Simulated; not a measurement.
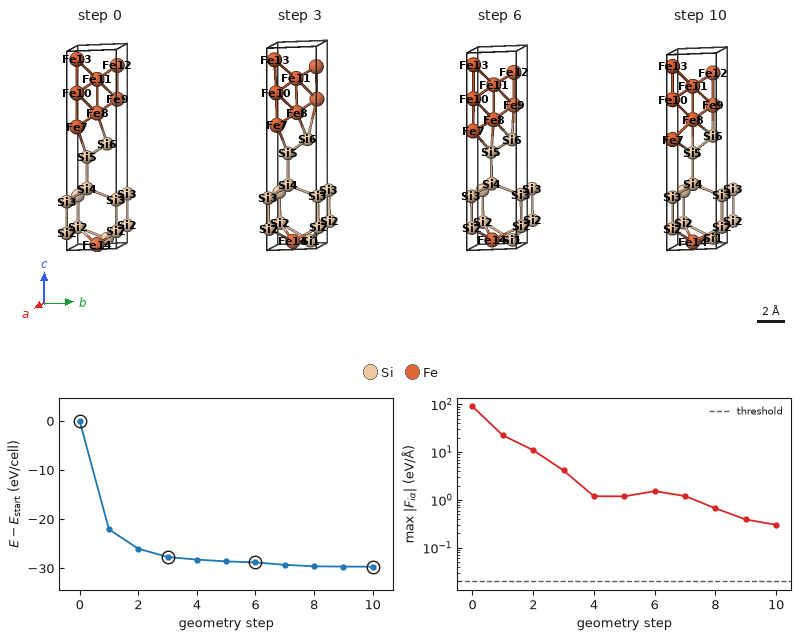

Frames of a relaxation of an interface cell of composition Fe4Si3, marked on the history of the run. Style: ball-and-stick. Shown: the cell of the calculation, slightly off an axis.

Case: film shifted by (0.5, 0.5) in the plane.

These are results of an electronic-structure code, DFT PBE, scalar-relativistic, plane waves, PAW, not measurements.

The input:
```yaml
crystal:
  lattice:
    - [3.8679403904, 0.0, 0.0]
    - [-1.9339701952, 3.3497346384, 0.0]
    - [0.0, 0.0, 14.9422195068]
  atoms:
    - { symbol: Si, position: [0.3333333333, 0.6666666667, 0.0334622309] }
    - { symbol: Si, position: [0.0, 1.0, 0.0863017723] }
    - { symbol: Si, position: [0.0, 1.0, 0.2448203965] }
    - { symbol: Si, position: [-0.3333333333, 1.3333333333, 0.2976599379] }
    - { symbol: Si, position: [-0.3333333333, 1.3333333333, 0.456178562] }
    - { symbol: Si, position: [-0.6666666667, 1.6666666667, 0.5090181034] }
    - { symbol: Fe, position: [-0.1666666667, 2.1666666667, 0.613420264], spin: 2.4 }
    - { symbol: Fe, position: [-0.5000278615, 2.5000278615, 0.6699844298], spin: 2.4 }
    - { symbol: Fe, position: [-0.8333890564, 2.8333890564, 0.7265485956], spin: 2.4 }
    - { symbol: Fe, position: [-1.1667502512, 3.1667502512, 0.7831127614], spin: 2.4 }
    - { symbol: Fe, position: [-1.5001114461, 3.5001114461, 0.8396769272], spin: 2.4 }
    - { symbol: Fe, position: [-1.8334726409, 3.8334726409, 0.896241093], spin: 2.4 }
    - { symbol: Fe, position: [-2.1668338358, 4.1668338358, 0.9528052588], spin: 2.4 }
    - { symbol: Fe, position: [-2.5001950306, 4.5001950306, 1.0093694247], spin: 2.4 }
basis:
  ecutwfc: 420
kpoints:
  mp_grid: { grid: [9, 9, 2] }
hamiltonian:
  xc: pbe
scf:
  occupations: { method: gaussian, width: 0.1 }
output:
  forces: true
  stress: true
  eigenvalues: true
  populations: true
  write_density: true
  write_potential: true
  elf: true
  volumetric_format: npy
magnetization:
  spin_polarized: true
relax:
  adjacent_minimum: "off"
  f_tol: 0.02
  max_steps: 70
  cell: { fix: [a, b, gamma, alpha, beta], stress_tol: 0.15 }
```

Command:
```bash
dft run input.yaml --threads 4 --pin off --max-ram 8192MiB --backend cpu --events-out ev --progress --plain --runs-dir out
```

### Describe the path.

The run was cut off at its time limit before the relaxation converged, so the last structure is only a point on the way. Over 10 geometry steps the energy falls by 29.645 eV per cell of the calculation. The largest force component goes from 90 to 0.3 eV/Å. The pressure goes from 43.47 to 4.12 GPa. The atom that moves furthest relative to the cell is Si6 (0.92 Å along [−2 2 1]). By element the largest moves are Si 0.92 Å, Fe 0.88 Å. The volume changes by −1.7 %, with a = b unchanged at 3.868 Å, c 14.942 → 14.683 Å (−1.7 %). Near-neighbour distances that change, for instance: Si6–Fe7 3.695 → 2.237 Å, Si5–Fe7 3.775 → 2.533 Å, Si6–Fe8 3.810 → 2.648 Å, Si6–Fe9 3.437 → 2.295 Å. New near contacts form: Si6–Fe7 (3.70 → 2.24 Å), Si6–Fe9 (3.44 → 2.30 Å). Among the angles between lasting bonds that change: Si5–Si6–Fe7 102.1° → 64.8°, Si4–Si5–Fe7 154.6° → 118.4°, Si6–Si5–Fe7 95.9° → 126.3°. From step 0 to 3: Fe14 moves most (0.54 Å), volume +1.6 %, energy −27.677 eV per cell of the calculation. From step 3 to 6: Si6 moves most (0.51 Å), volume −2.4 %, energy −1.102 eV per cell of the calculation. From step 6 to 10: Fe7 moves most (0.56 Å), volume −0.9 %, energy −0.867 eV per cell of the calculation.

```json
{"step": "0", "E − E(0), meV/atom": "0.00", "largest force component, eV/Å": "90.1379", "pressure, GPa": "43.47", "volume, Å³/atom": "13.829"}
{"step": "1", "E − E(0), meV/atom": "-1576.14", "largest force component, eV/Å": "22.4853", "pressure, GPa": "18.73", "volume, Å³/atom": "13.868"}
{"step": "2", "E − E(0), meV/atom": "-1855.51", "largest force component, eV/Å": "11.0063", "pressure, GPa": "11.06", "volume, Å³/atom": "13.982"}
{"step": "3", "E − E(0), meV/atom": "-1976.90", "largest force component, eV/Å": "4.1362", "pressure, GPa": "6.95", "volume, Å³/atom": "14.046"}
{"step": "4", "E − E(0), meV/atom": "-2014.81", "largest force component, eV/Å": "1.1985", "pressure, GPa": "5.06", "volume, Å³/atom": "13.993"}
{"step": "5", "E − E(0), meV/atom": "-2040.78", "largest force component, eV/Å": "1.1901", "pressure, GPa": "4.94", "volume, Å³/atom": "13.826"}
{"step": "6", "E − E(0), meV/atom": "-2055.62", "largest force component, eV/Å": "1.5300", "pressure, GPa": "5.12", "volume, Å³/atom": "13.713"}
{"step": "7", "E − E(0), meV/atom": "-2090.32", "largest force component, eV/Å": "1.2095", "pressure, GPa": "5.04", "volume, Å³/atom": "13.598"}
{"step": "8", "E − E(0), meV/atom": "-2112.70", "largest force component, eV/Å": "0.6705", "pressure, GPa": "5.18", "volume, Å³/atom": "13.543"}
{"step": "9", "E − E(0), meV/atom": "-2116.49", "largest force component, eV/Å": "0.3908", "pressure, GPa": "5.48", "volume, Å³/atom": "13.473"}
{"step": "10", "E − E(0), meV/atom": "-2117.53", "largest force component, eV/Å": "0.3026", "pressure, GPa": "4.12", "volume, Å³/atom": "13.588"}
```

Timing: the PBE cell relaxation behind this (14 atoms in its input) was stopped at its time limit after 28 min of wall time on 4 threads of Arm Neoverse V1, with a peak memory of 2 GiB. The host was shared with other jobs. The program was a development build.
